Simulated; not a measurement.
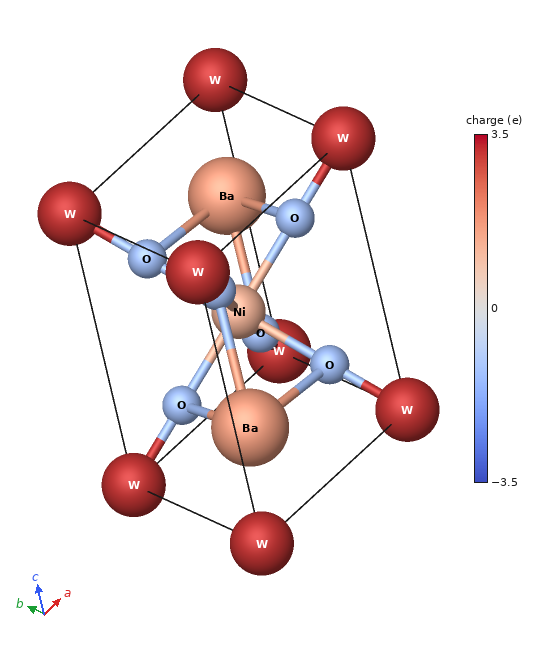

A ball-and-stick rendering, viewed slightly off an axis. The frame is the simulation cell; atoms at its boundary are shown with their periodic copies. The atoms of this Ba2NiWO6 cell are coloured by their Bader charge.

Level of theory and settings: DFT, PAW plane waves, r2SCAN, cutoff 500 eV, a 7×7×7 mesh of k-points, Fermi-Dirac smearing of 0.1 eV, no spin polarisation (a spin-restricted run, not always the ground state).

Who donates electrons here and who accepts them?

Most positive: W; most negative: O. Charges: about Ba +1.6 e; Ni +1.2 e; W +3.1 e; O -1.3 e.

The structure is a structure as deposited in the Crystallography Open Database, scaled to 101.6 % of the listed volume; no relaxation was done. It went into a calculation with the program.

At this level of theory the cell isn't at rest (compressed, at 6 GPa and force components up to 2.8 eV/Å), so its distances can differ from those at equilibrium, the more so the softer the solid.

Run time: the run behind this (10 atoms in its input) took 82 s on one thread (processor not recorded). The program was a development build.
